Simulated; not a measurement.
Geometry relaxation, with input and output: C (part 1 of 3)

System: C (slab, 16 atoms in the cell).
Method: DFT r2SCAN, scalar-relativistic, plane waves, PAW, no spin polarisation.

The structure derives from a Materials Project entry. The input holds or restrains some coordinates. Figures and captions count atoms from 1; the log counts them from 0 in places.

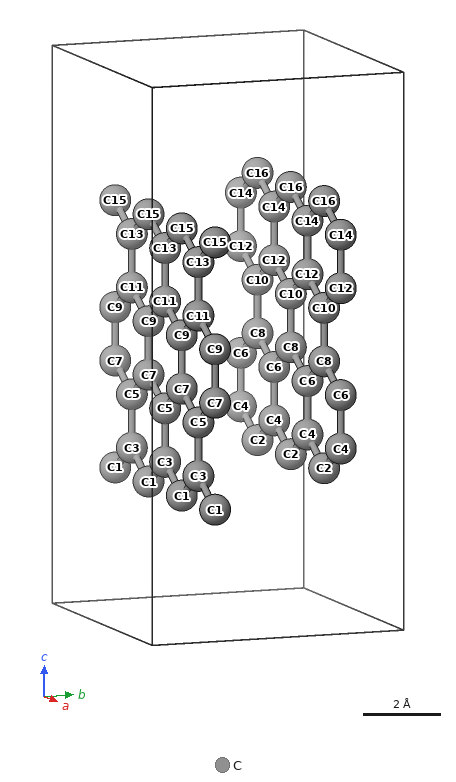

**Figure 1.** The input geometry (ball-and-stick view of the 3 × 1 repeat of the cell, with the vacuum cut short, seen slightly off an axis; atoms are numbered from 1 in the order of the input). An atom can appear more than once, as a periodic image. Near neighbours in the periodic cell (some may lie outside the picture): C has 2 C at 1.42 Å; C has 3 C at 1.42 Å.

## Input
```yaml
crystal:
  lattice:
    - [2.4557922028, 0.0, 0.0]
    - [0.0, 7.0404094286, 0.0]
    - [0.0, 0.0, 24.7981875914]
  atoms:
    - { symbol: C, position: [0.0, 0.25, 0.3427669852] }
    - { symbol: C, position: [0.5, 0.75, 0.3713548061] }
    - { symbol: C, position: [0.5, 0.25, 0.3713548061] }
    - { symbol: C, position: [0.0, 0.75, 0.399942627] }
    - { symbol: C, position: [0.5, 0.25, 0.4285304478] }
    - { symbol: C, position: [0.0, 0.75, 0.4571182687] }
    - { symbol: C, position: [0.0, 0.25, 0.4571182687] }
    - { symbol: C, position: [0.5, 0.75, 0.4857060896] }
    - { symbol: C, position: [0.0, 0.25, 0.5142939104] }
    - { symbol: C, position: [0.5, 0.75, 0.5428817313] }
    - { symbol: C, position: [0.5, 0.25, 0.5428817313] }
    - { symbol: C, position: [0.0, 0.75, 0.5714695522] }
    - { symbol: C, position: [0.5, 0.25, 0.600057373] }
    - { symbol: C, position: [0.0, 0.75, 0.6286451939] }
    - { symbol: C, position: [0.0, 0.25, 0.6286451939] }
    - { symbol: C, position: [0.5, 0.75, 0.6572330148] }
basis:
  ecutwfc: 500
kpoints:
  mp_grid: { grid: [12, 4, 1] }
hamiltonian:
  xc: r2scan
scf:
  occupations: { method: gaussian, width: 0.1 }
output:
  forces: true
  eigenvalues: true
  write_density: true
  write_potential: true
  elf: true
  volumetric_format: npy
relax:
  adjacent_minimum: "off"
  f_tol: 0.03
  max_steps: 70
  constraints: [{ sites: [0, 1, 2, 3, 4, 5, 6, 7] }]
efield:
  axis: 3
  dipole_correction: true
```

Launched with:
```bash
dft run input.yaml --threads 2 --pin off --max-ram 5120MiB --backend cpu --events-out ev --progress --plain --runs-dir out
```

## The program's output
```
Engine: dft, x86_64-unknown-linux-gnu
Pseudopotentials: kind: paw
Pseudopotential: C, paw, valence charge 4, recommended cutoff 500 eV (meta_gga), C.paw
Functional definition: r2SCAN
  parameter k0 = 0.174
  parameter k1 = 0.065
  parameter a1 = 4.9479
  exchange = r2scan_x(k0 = k0, k1 = k1, a1 = a1)
  correlation = r2scan_c
Crystal: 16 atoms, lattice volume = 428.755 Å³
Basis set: ecut = 500 eV, 10975 PW (Γ), exchange–correlation on 72×216×768 points (64 copies of the dense FFT grid, shifted against one another)
Bands: 48, of which v1, the nominal top of the filled ones, is band 32 counted from 1 (31 counted from 0)
Symmetry: 4 space group operations
k-points: 21 of 48
Non-local potential: C, projectors of the file, l = 0: 2, l = 1: 2, l = 2: 1
PAW form: soft (Blöchl's): semilocal exchange-correlation on the pseudo side does not see the compensation charge
PAW frozen core: C, regenerated for the run's functional (the file was generated under x = pbe(κ = 0.804, μ = 0.2195149727645171), c = pbe(β = 0.06672455060314922))
PAW one-centre angular grid: C, 302 points (default); XC on 239 of its mesh's 2573 points in the sphere
Initial density: superposition of atomic densities (neutral atoms: chi_scale 0, normalization atom), corrected by the library's trained network
Initial wavefunctions: pseudopotential atomic-orbital guess
Functional: x = r2scan, c = r2scan; τ floored in thin density (d = 2e-4 eV/Å³)
SCF iter   1: F=—  HF=-4012.395330 eV  |F-HF|=—  |Δ(HF+E_count)|=         —  Δρ=1.67e-2  dr2=9.95e-1  dr2_τ=2.75e0  ethr=1.77e-3  p=0.000 e·Å  D=8.73e-14 V/Å  ΔV_dip=-0.00 eV  dr2_dipole=2.70e-7  V_vac-E_F(+/−)=7.67/7.68 eV  ⟨swp⟩=14.3  Hψ=6913  notcnv=0  defer=86
efield: sawtooth ramp at fractional position 0.9500 (placed from the atoms, in the widest stretch of the axis that holds none; the zero of the levels goes with the place), width 0.1000; the density the first Hamiltonian is built on has a dipole p = 0.000 e·Å; the dipole correction subtracts the counter field D = 8.73e-14 V/Å, which shifts the + side's vacuum level by -0.00 eV against the − side's; the planar-averaged density in the ramp window peaks in size at 1.0e-4 e/Å³
preconditioner: auto → LDOS  [metal: Δε(μ)=0.001 eV  Ē_g=14.440 eV  σ=0.100 eV  W_gap=0.01  n_scr=58 (ndim 8)  ℏωp=14.3 eV  f_vac=0.583  D(μ)=11.23/eV (n_scr^D=64)  β→1.0]
SCF iter   2: F=—  HF=-4012.635046 eV  |F-HF|=—  |Δ(HF+E_count)|=   2.40e-1  Δρ=8.53e-3  dr2=6.34e-1  dr2_τ=1.12e-2  ethr=1.56e-3  p=0.000 e·Å  D=4.73e-5 V/Å  ΔV_dip=-0.00 eV  dr2_dipole=6.26e-5  V_vac-E_F(+/−)=7.25/7.25 eV  ⟨swp⟩=3.1  Hψ=1848  notcnv=0  defer=199
SCF iter   3: F=—  HF=-4012.579040 eV  |F-HF|=—  |Δ(HF+E_count)|=   5.60e-2  Δρ=5.87e-3  dr2=2.59e-1  dr2_τ=4.18e-3  ethr=9.91e-4  p=0.000 e·Å  D=1.74e-5 V/Å  ΔV_dip=-0.00 eV  dr2_dipole=2.95e-6  V_vac-E_F(+/−)=7.10/7.10 eV  ⟨swp⟩=2.0  Hψ=940  notcnv=0  defer=201
SCF iter   4: F=—  HF=-4012.566929 eV  |F-HF|=—  |Δ(HF+E_count)|=   1.21e-2  Δρ=3.53e-3  dr2=1.05e-1  dr2_τ=3.76e-3  ethr=4.05e-4  p=-0.000 e·Å  D=-7.04e-5 V/Å  ΔV_dip=0.00 eV  dr2_dipole=2.30e-7  V_vac-E_F(+/−)=6.95/6.95 eV  ⟨swp⟩=1.7  Hψ=1026  notcnv=0  defer=201
SCF iter   5: F=—  HF=-4012.552298 eV  |F-HF|=—  |Δ(HF+E_count)|=   1.46e-2  Δρ=8.53e-4  dr2=6.57e-3  dr2_τ=1.07e-4  ethr=1.64e-4  p=-0.000 e·Å  D=-1.21e-4 V/Å  ΔV_dip=0.00 eV  dr2_dipole=1.05e-5  V_vac-E_F(+/−)=6.84/6.84 eV  ⟨swp⟩=2.3  Hψ=1592  notcnv=0  defer=196
SCF iter   6: F=—  HF=-4012.552314 eV  |F-HF|=—  |Δ(HF+E_count)|=   1.53e-5  Δρ=3.92e-4  dr2=1.39e-3  dr2_τ=8.57e-5  ethr=1.03e-5  p=-0.000 e·Å  D=-6.46e-5 V/Å  ΔV_dip=0.00 eV  dr2_dipole=5.88e-6  V_vac-E_F(+/−)=6.88/6.88 eV  ⟨swp⟩=2.4  Hψ=1550  notcnv=0  defer=196
SCF iter   7: F=—  HF=-4012.552457 eV  |F-HF|=—  |Δ(HF+E_count)|=   1.43e-4  Δρ=1.08e-4  dr2=1.80e-4  dr2_τ=5.09e-6  ethr=2.18e-6  p=0.000 e·Å  D=8.36e-6 V/Å  ΔV_dip=-0.00 eV  dr2_dipole=5.93e-8  V_vac-E_F(+/−)=6.92/6.92 eV  ⟨swp⟩=2.6  Hψ=1339  notcnv=0  defer=196
SCF iter   8: F=-4012.552522 eV  HF=-4012.552516 eV  |F-HF|=6.57e-6  |Δ(HF+E_count)|=   5.89e-5  Δρ=5.53e-5  dr2=2.22e-5  dr2_τ=7.73e-7  ethr=3.52e-8  p=0.000 e·Å  D=1.98e-5 V/Å  ΔV_dip=-0.00 eV  dr2_dipole=1.85e-7  V_vac-E_F(+/−)=6.94/6.94 eV  ⟨swp⟩=28.6  Hψ=11748  notcnv=0
SCF 1 converged in 8 iterations: F = -4012.552522 eV  dr2 = 2.22e-5
  greatest PAW one-centre occupation: 0.711 electrons in one spin orbital (limit 2), on the C atom at site 15 (counted from 0), in its partial waves of l = 0
relax step   1: F+E_penalty+E_count = -4012.55252237 eV  Δ(F+E_penalty+E_count) = +0.000e0 eV  max|allowed force component| = 3.062e0 eV/Å  Δτ_max = 0.0000 Å  (8 SCF iters, dr2 threshold 2.25e-5 eV, accepted)
Initial density: handed on by an earlier stage of this run
Initial wavefunctions: those handed on with the density
iter 1 solved again at ethr=2.35e-3 eV; its pass at ethr=3.10e-3 eV (dr2=1.50e0 eV) is discarded
SCF iter   1: F=—  HF=-4012.711866 eV  |F-HF|=—  |Δ(HF+E_count)|=         —  Δρ=5.61e-3  dr2=1.46e0  dr2_τ=1.84e-2  ethr=2.35e-3  p=0.000 e·Å  D=1.98e-5 V/Å  ΔV_dip=-0.00 eV  dr2_dipole=7.14e-1  V_vac-E_F(+/−)=6.90/6.90 eV  ⟨swp⟩=1.0  Hψ=2600  notcnv=0  defer=163
efield: sawtooth ramp at fractional position 0.9500 (handed on by an earlier solve), width 0.1000; the density the first Hamiltonian is built on has a dipole p = 0.000 e·Å; the dipole correction subtracts the counter field D = 1.98e-5 V/Å, which shifts the + side's vacuum level by -0.00 eV against the − side's; the planar-averaged density in the ramp window peaks in size at 2.5e-7 e/Å³
preconditioner: auto → LDOS  [metal: Δε(μ)=0.038 eV  Ē_g=14.524 eV  σ=0.100 eV  W_gap=0.21  n_scr=58 (ndim 8)  ℏωp=14.3 eV  f_vac=0.590  D(μ)=11.13/eV (n_scr^D=64)  β→1.0]
SCF iter   2: F=—  HF=-4012.694276 eV  |F-HF|=—  |Δ(HF+E_count)|=   1.76e-2  Δρ=1.55e-3  dr2=6.96e-2  dr2_τ=3.85e-3  ethr=2.28e-3  p=0.015 e·Å  D=6.29e-3 V/Å  ΔV_dip=-0.16 eV  dr2_dipole=3.20e-2  V_vac-E_F(+/−)=6.78/6.94 eV  ⟨swp⟩=1.2  Hψ=832  notcnv=0  defer=164
SCF iter   3: F=—  HF=-4012.696302 eV  |F-HF|=—  |Δ(HF+E_count)|=   2.03e-3  Δρ=1.32e-3  dr2=4.60e-2  dr2_τ=1.28e-3  ethr=1.09e-4  p=0.018 e·Å  D=7.76e-3 V/Å  ΔV_dip=-0.19 eV  dr2_dipole=2.03e-2  V_vac-E_F(+/−)=6.77/6.96 eV  ⟨swp⟩=2.3  Hψ=1279  notcnv=0  defer=187
SCF iter   4: F=—  HF=-4012.695706 eV  |F-HF|=—  |Δ(HF+E_count)|=   5.96e-4  Δρ=3.80e-4  dr2=3.61e-3  dr2_τ=1.01e-5  ethr=7.19e-5  p=0.018 e·Å  D=7.64e-3 V/Å  ΔV_dip=-0.19 eV  dr2_dipole=1.54e-3  V_vac-E_F(+/−)=6.76/6.95 eV  ⟨swp⟩=1.4  Hψ=862  notcnv=0  defer=187
SCF iter   5: F=—  HF=-4012.695563 eV  |F-HF|=—  |Δ(HF+E_count)|=   1.43e-4  Δρ=1.98e-4  dr2=2.03e-4  dr2_τ=1.18e-5  ethr=5.65e-6  p=0.018 e·Å  D=7.81e-3 V/Å  ΔV_dip=-0.19 eV  dr2_dipole=2.15e-7  V_vac-E_F(+/−)=6.75/6.95 eV  ⟨swp⟩=1.5  Hψ=1206  notcnv=0  defer=187
SCF iter   6: F=-4012.695495 eV  HF=-4012.695548 eV  |F-HF|=5.27e-5  |Δ(HF+E_count)|=   1.48e-5  Δρ=8.40e-5  dr2=7.58e-5  dr2_τ=8.72e-7  ethr=1.56e-7  p=0.020 e·Å  D=8.23e-3 V/Å  ΔV_dip=-0.20 eV  dr2_dipole=1.99e-5  V_vac-E_F(+/−)=6.74/6.95 eV  ⟨swp⟩=24.8  Hψ=10969  notcnv=0
SCF 2 converged in 6 iterations: F = -4012.695495 eV  dr2 = 7.58e-5
  greatest PAW one-centre occupation: 0.714 electrons in one spin orbital (limit 2), on the C atom at site 15 (counted from 0), in its partial waves of l = 0
relax step   2: F+E_penalty+E_count = -4012.69549540 eV  Δ(F+E_penalty+E_count) = -1.430e-1 eV  max|allowed force component| = 1.987e0 eV/Å  Δτ_max = 0.0220 Å  (6 SCF iters, dr2 threshold 1.00e-4 eV, accepted)
SCF iter   1: F=—  HF=-4012.833832 eV  |F-HF|=—  |Δ(HF+E_count)|=         —  Δρ=8.45e-3  dr2=3.28e0  dr2_τ=5.35e-2  ethr=3.10e-3  p=0.020 e·Å  D=8.23e-3 V/Å  ΔV_dip=-0.20 eV  dr2_dipole=1.57e0  V_vac-E_F(+/−)=6.69/6.89 eV  ⟨swp⟩=2.7  Hψ=1874  notcnv=0  defer=183
efield: sawtooth ramp at fractional position 0.9500 (handed on by an earlier solve), width 0.1000; the density the first Hamiltonian is built on has a dipole p = 0.020 e·Å; the dipole correction subtracts the counter field D = 8.23e-3 V/Å, which shifts the + side's vacuum level by -0.20 eV against the − side's; the planar-averaged density in the ramp window peaks in size at 5.9e-7 e/Å³
preconditioner: auto → LDOS  [metal: Δε(μ)=0.033 eV  Ē_g=14.565 eV  σ=0.100 eV  W_gap=0.18  n_scr=58 (ndim 8)  ℏωp=14.3 eV  f_vac=0.591  D(μ)=8.70/eV (n_scr^D=50)  β→1.0]
SCF iter   2: F=—  HF=-4012.790409 eV  |F-HF|=—  |Δ(HF+E_count)|=   4.34e-2  Δρ=1.77e-3  dr2=1.58e-2  dr2_τ=1.50e-2  ethr=3.10e-3  p=0.047 e·Å  D=1.97e-2 V/Å  ΔV_dip=-0.49 eV  dr2_dipole=1.03e-3  V_vac-E_F(+/−)=6.46/6.95 eV  ⟨swp⟩=1.5  Hψ=1216  notcnv=0  defer=185
SCF iter   3: F=—  HF=-4012.796304 eV  |F-HF|=—  |Δ(HF+E_count)|=   5.90e-3  Δρ=1.03e-3  dr2=7.68e-3  dr2_τ=6.87e-4  ethr=2.47e-5  p=0.048 e·Å  D=2.02e-2 V/Å  ΔV_dip=-0.50 eV  dr2_dipole=1.47e-3  V_vac-E_F(+/−)=6.45/6.95 eV  ⟨swp⟩=2.0  Hψ=1519  notcnv=0  defer=195
SCF iter   4: F=—  HF=-4012.795663 eV  |F-HF|=—  |Δ(HF+E_count)|=   6.41e-4  Δρ=4.22e-4  dr2=1.12e-3  dr2_τ=1.54e-5  ethr=1.20e-5  p=0.049 e·Å  D=2.06e-2 V/Å  ΔV_dip=-0.51 eV  dr2_dipole=5.59e-5  V_vac-E_F(+/−)=6.44/6.95 eV  ⟨swp⟩=2.9  Hψ=1547  notcnv=0  defer=195
SCF iter   5: F=—  HF=-4012.795689 eV  |F-HF|=—  |Δ(HF+E_count)|=   2.57e-5  Δρ=2.32e-4  dr2=3.56e-4  dr2_τ=1.08e-5  ethr=1.74e-6  p=0.051 e·Å  D=2.16e-2 V/Å  ΔV_dip=-0.54 eV  dr2_dipole=1.40e-5  V_vac-E_F(+/−)=6.42/6.95 eV  ⟨swp⟩=2.3  Hψ=1055  notcnv=0  defer=195
SCF iter   6: F=—  HF=-4012.795725 eV  |F-HF|=—  |Δ(HF+E_count)|=   3.66e-5  Δρ=1.19e-4  dr2=2.52e-4  dr2_τ=4.90e-6  ethr=5.56e-7  p=0.053 e·Å  D=2.24e-2 V/Å  ΔV_dip=-0.56 eV  dr2_dipole=9.09e-5  V_vac-E_F(+/−)=6.40/6.96 eV  ⟨swp⟩=2.3  Hψ=1311  notcnv=0  defer=195
SCF iter   7: F=-4012.795733 eV  HF=-4012.795739 eV  |F-HF|=6.08e-6  |Δ(HF+E_count)|=   1.37e-5  Δρ=4.80e-5  dr2=1.56e-5  dr2_τ=6.40e-7  ethr=1.56e-7  p=0.053 e·Å  D=2.25e-2 V/Å  ΔV_dip=-0.56 eV  dr2_dipole=9.72e-7  V_vac-E_F(+/−)=6.40/6.96 eV  ⟨swp⟩=25.8  Hψ=11166  notcnv=0
SCF 3 converged in 7 iterations: F = -4012.795733 eV  dr2 = 1.56e-5
  greatest PAW one-centre occupation: 0.718 electrons in one spin orbital (limit 2), on the C atom at site 15 (counted from 0), in its partial waves of l = 0
relax step   3: F+E_penalty+E_count = -4012.79573304 eV  Δ(F+E_penalty+E_count) = -1.002e-1 eV  max|allowed force component| = 2.154e-1 eV/Å  Δτ_max = 0.0420 Å  (7 SCF iters, dr2 threshold 1.00e-4 eV, accepted)
iter 1 solved again at ethr=1.17e-5 eV; its pass at ethr=3.10e-3 eV (dr2=7.48e-3 eV) is discarded
```

Timing: the r2SCAN relaxation behind this (16 atoms in its input) took 5.5 min of wall time on 2 threads of Intel Xeon Platinum 8259CL (Skylake/Cascade Lake), with a peak memory of 1.6 GiB. The host was shared, so the time is rough. The program was a development build.
